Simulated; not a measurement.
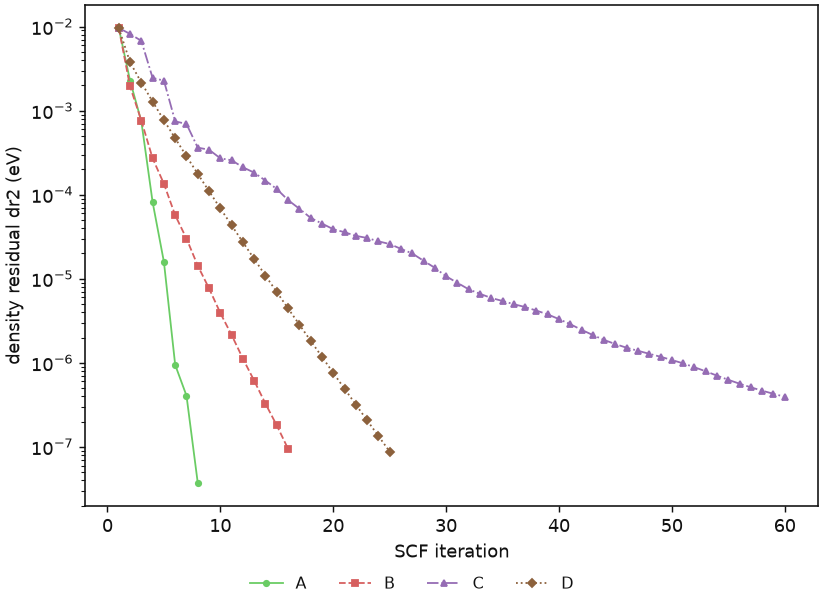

Several SCF runs on one cell, each with SCF settings of its own.
- system: TeO$_{2}$ (P2_12_12_1, 12 atoms in the cell)
- method: unnamed code, DFT, PBE, PAW, plane waves, scalar-relativistic; cutoff 420 eV, 5×4×3 k-mesh, Fermi–Dirac smearing of 0.03 eV
All start from atomic densities corrected by a trained network.

A: default SCF settings
B: linear mixing, beta 0.7, Kerker
C: Anderson, beta 0.02, history 2, no preconditioner
D: linear mixing, beta 0.2, no preconditioner

Question: Which runs converged, and in how many iterations?

Answer: Run A converged in 8 iterations. Run B converged in 16 iterations. Run D converged in 25 iterations. Run C stopped unconverged after 60 (slow but unfinished convergence).

Question: Which setting needs the fewest iterations here?

Answer: Run A (default SCF settings), with 8 against 16 for the next.

The converged runs agree in energy within 1 meV per atom.

Timing: 4 timed runs behind this (inputs of 12 atoms; 1 unconverged or failed) lasted 13 to 36 s of wall time each, on 2 threads of Arm Neoverse V2. The hosts were shared, so the times are rough. The program was a development build.
